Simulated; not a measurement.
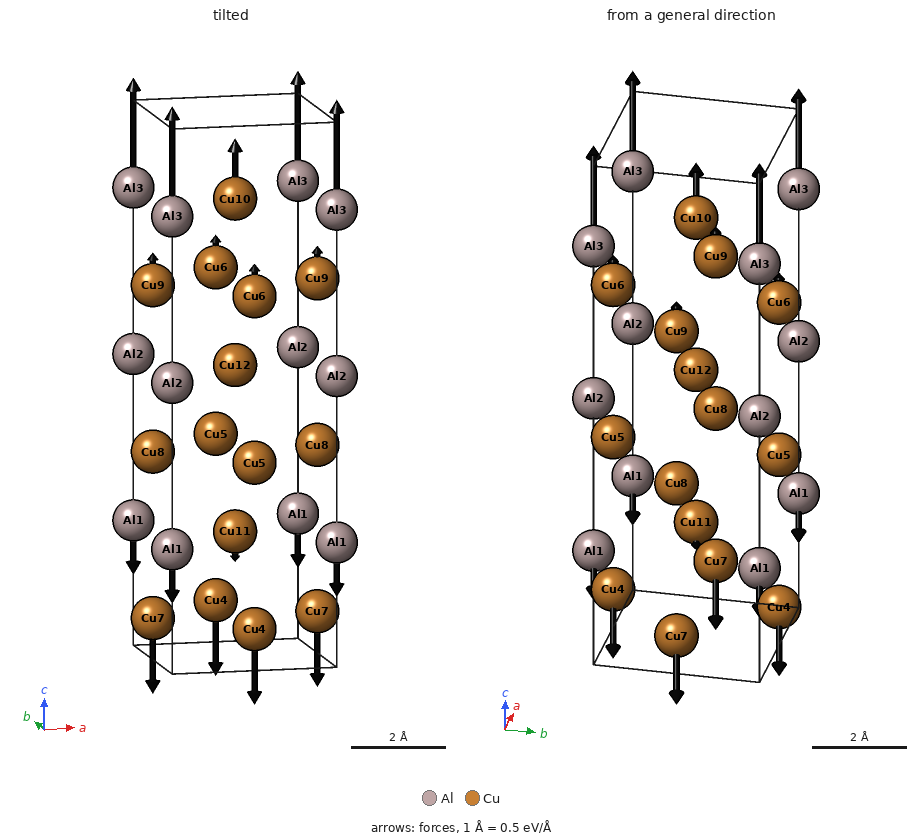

We look at a spheres-only model of the crystal slightly off an axis and from a general direction. Lines trace the edges of the simulation cell. The arrows are the computed forces on the atoms.

System: AlCu3. Level of theory and settings: DFT PBEsol, scalar-relativistic, plane waves, PAW, plane-wave cutoff 420 eV, a 13×13×5 k-point grid, Gaussian smearing of 0.15 eV, no spin polarisation.

### Do the forces show a relaxed structure?

No. The atoms still feel forces of up to about 0.99 eV/Å, far above a usual threshold of 0.01 to 0.03 eV/Å.

### Where does the largest force act?

Al3, about 0.99 eV/Å.

It goes back to a structure listed in the Materials Project. The crystal was then opened or pressed together across a cut. The program was used for an electronic-structure calculation on it.

Time and hardware: the PBEsol single point behind this (12 atoms in its input) took 2.7 min of wall time on 2 threads of Arm Neoverse V1, with a peak memory of 1.2 GiB. The host was shared, so the time is rough. The program was a development build.
